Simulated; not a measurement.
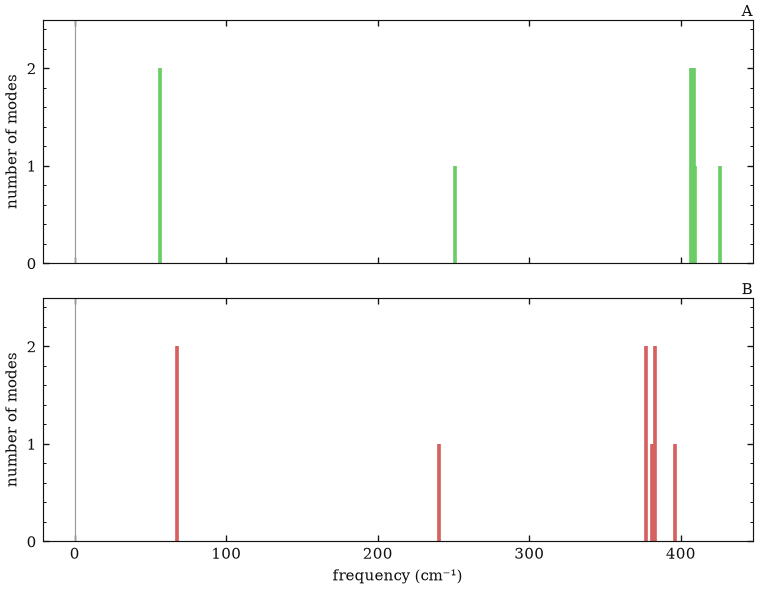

The figure compares two calculations of the zone-centre optical phonon frequencies (the three acoustic modes are left out). The first is for GaP, space group P6_3mc (No. 186).

Structure:
```yaml
crystal:
  lattice:
    - [3.69643, 0.00000, 0.00000]
    - [-1.84821, 3.20120, 0.00000]
    - [0.00000, 0.00000, 6.11435]
  atoms:
    - { symbol: Ga, position: [0.66667, 0.33333, 0.50068] }
    - { symbol: Ga, position: [0.33333, 0.66667, 0.00068] }
    - { symbol: P, position: [0.66667, 0.33333, 0.87332] }
    - { symbol: P, position: [0.33333, 0.66667, 0.37332] }
```

How it was computed, with an electronic-structure code: harmonic phonon frequencies at the zone centre with atoms at rest in the given cell, without the long-range term of polar modes, the three translations left out, imaginary frequencies are negative; plane waves with PAW datasets, Γ-centred k mesh. Level: PBE, no spin polarisation.

```tsv
setting	value
wave cutoff	420 eV
k mesh	12×12×6
occupations	fixed
pressure	15 GPa
phonon method	linear response
```

In the second, the cell is expanded by 5.8 % in volume, to 19.14 Å³/atom, with shape and atoms relaxed (pressure 8 GPa against 15).

> Which of A and B is the second calculation, and what did the change do?

B. The highest mode falls from 426.1 to 396.2 cm⁻¹ (−7.0 %) and the lowest optical mode rises from 56.4 to 67.4 cm⁻¹ (+20 %). The shift of the highest mode amounts to a Grüneisen parameter of 1.29.

For both, limits of the calculation: response not fully shown to be converged on the k mesh.

Of two timed runs behind this (PBE phonon), the shorter took 5.5 min of wall time and the longer 6.4 min, on one thread of Intel Xeon Platinum 8488C (Sapphire Rapids). Launch command: `dft run input.yaml --threads 1 --pin off --max-ram 3072MiB --backend cpu --events-out ev --progress --plain --runs-dir out`. The hosts were shared, and the program was a development build.
